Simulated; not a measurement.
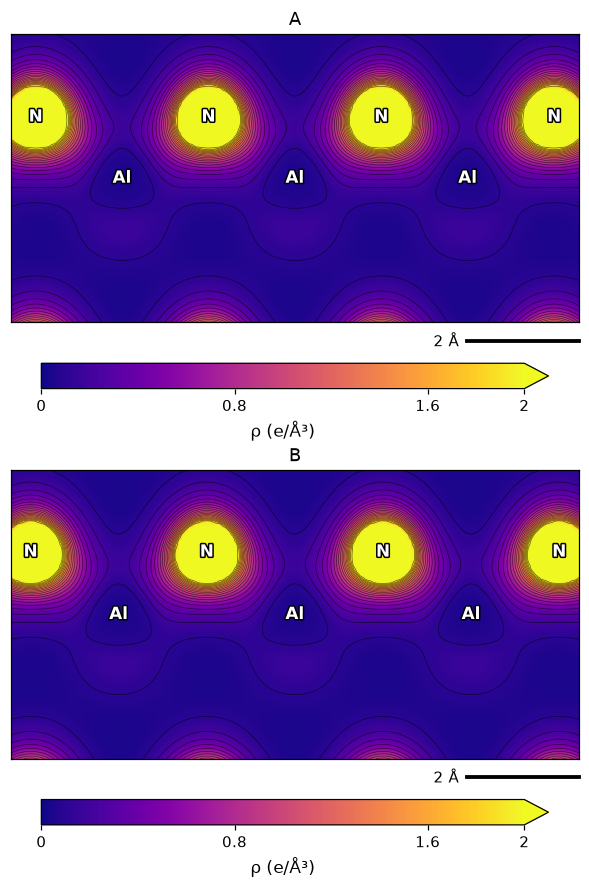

AlN. The valence electron density of two cells that differ in size, on the (11̄0) plane of each (indices in the axes of the calculation cell), at one length scale and on one colour scale; one has 10.4 and the other 11.0 Å³ an atom.

Theory: Kohn-Sham DFT of a periodic cell, B3LYP, built-in PAW.

In a PAW calculation such maps are meaningful between the atoms, not at the nuclei.

The larger cell:

```yaml
crystal:
  lattice:
    - [0.00000, 2.22683, 2.22683]
    - [2.22683, 0.00000, 2.22683]
    - [2.22683, 2.22683, 0.00000]
  atoms:
    - { symbol: Al, position: [0.00000, 0.00000, 0.00000] }
    - { symbol: N, position: [0.25000, 0.25000, 0.25000] }
```

The smaller cell: a = 3.089 Å, b = 3.089 Å, c = 3.089 Å, α = 60.00°, β = 60.00°, γ = 60.00°.

Q: Which panel shows the smaller cell, and what does the compression change?

A: Panel A is the smaller cell, by 6 % in volume. From the larger cell to the smaller, the shortest Al–N contact goes from 1.93 to 1.89 Å, and the density at its midpoint from 0.66 to 0.7 e/Å³; the pressure goes from −9 to 2.5 GPa; the Kohn–Sham gap goes from 5.6 eV to 5.9 eV.

Of two timed runs behind this (B3LYP single point; inputs of 2 atoms), the shorter took 2.9 s of wall time and the longer 3 s, on 2 threads of Intel Xeon 6975P-C (Granite Rapids). The hosts were shared, so the times are rough. The program was a development build.
